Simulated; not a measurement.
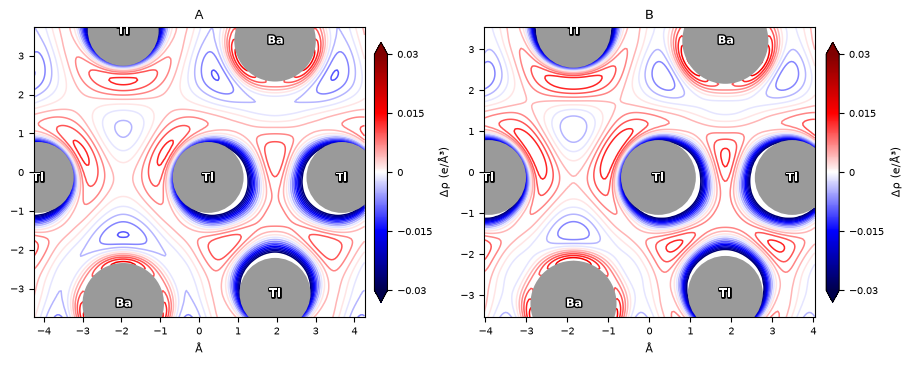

BaTl3: deformation density on the (001) plane of the conventional cell at two volumes, with the same fractional coordinates and one colour scale. Grey discs cover the cores.

Space group P6_3/mmc. The cell comes from a database of computed structures, not from a measurement.

Computed with an electronic-structure code, DFT PBE, scalar-relativistic, plane waves, PAW.

Q: Which panel is the larger cell, by how much, and what changes?

A: A is the larger cell: B has 85 % of the volume of A.
The pressure is 1.0 GPa in A and 8.7 GPa in B.
The rearranged charge is 0.15 e an atom in A and 0.16 e in B.
The scaled cell isn't relaxed: forces reach 0.6 eV/Å.

Of two timed runs behind this (inputs of 8 atoms), the shorter took 61 s of wall time and the longer 63 s, on 2 threads of Arm Neoverse N1. The hosts were shared with other jobs. The program was a development build.
